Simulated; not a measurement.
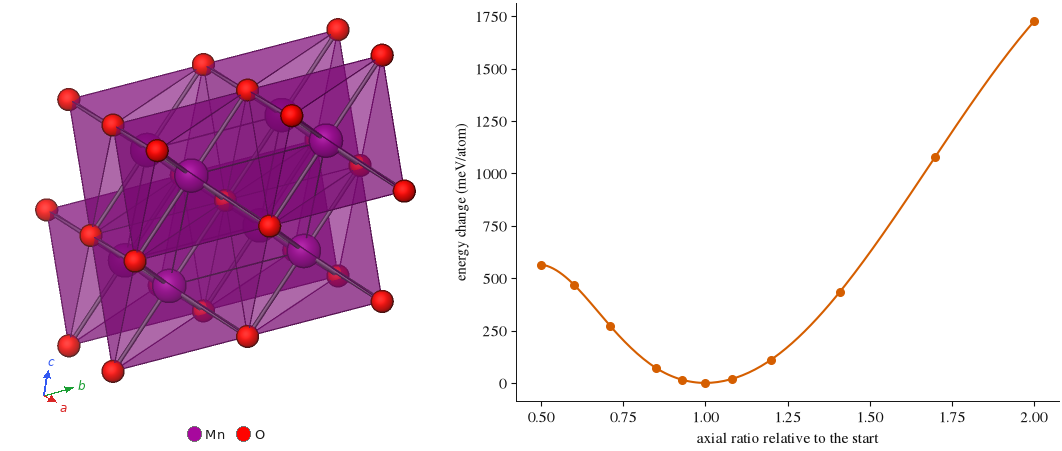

The figure shows the energy change against relative axial ratio for MnO, space group Fm-3m (No. 225). The cell is drawn beside the plot.

The given structure:
```xyz
2
Lattice="0.0000 2.2220 2.2220 2.2220 0.0000 2.2220 2.2220 2.2220 0.0000" Properties=species:S:1:pos:R:3 pbc="T T T"
Mn    0.0000    0.0000    0.0000
O     2.2220    2.2220    2.2220
```

Computed with an electronic-structure code: deformation of a crystal at fixed volume, lengths along the axis scaled against those across it, fractional coordinates fixed, by plane-wave density functional theory with PAW datasets, free energies less that of the undisturbed cell, pressure positive in compression; scalar-relativistic. Level: PBEsol, collinear spin.

- wave cutoff: 420 eV
- k mesh: 20×20×20
- occupations: Gaussian
- smearing width: 0.15 eV
- k shift: (0, 0, 0) (mesh steps)
- start: as given
- path: trigonal
- axis direction: (0.5774, 0.5774, 0.5774) (Cartesian unit vector)

From this curve and the settings, what does the calculation give for the pressure and total moment at the same points?

The pressure goes from −11.1 GPa at relative axial ratio 0.50 to −15.7 GPa at 2.00, not monotonically, with a high of −7.6 GPa at 1.00 and a low of −23.3 GPa at 1.70. The total moment falls from 4.938 μB/cell at relative axial ratio 0.50 to 2.497 μB/cell at 2.00.

```
axial ratio relative to the start  pressure (GPa)  total moment (μB/cell)
                             0.50           -11.1                   4.938
                             0.60           -11.6                   4.831
                             0.71           -10.5                   4.751
                             0.85            -8.7                   4.721
                             0.93            -7.9                   4.722
                             1.00            -7.6                   4.725
                             1.08            -8.0                   4.717
                             1.20           -10.7                   4.610
                             1.41           -16.8                   4.251
                             1.70           -23.3                   3.192
                             2.00           -15.7                   2.497
```

Limits of the calculation: reference crystal is not relaxed; state may not be the lowest.

Timing: 11 of the runs behind this (PBEsol single point; inputs of 2 atoms) took 19 s to 3.4 min of wall time each (median 54 s), on one thread of Arm Neoverse V1. Launch command: `dft run input.yaml --threads 1 --pin off --max-ram 2560MiB --backend cpu --events-out ev --progress --plain --runs-dir out`. The hosts were shared with other jobs. The program was a development build.
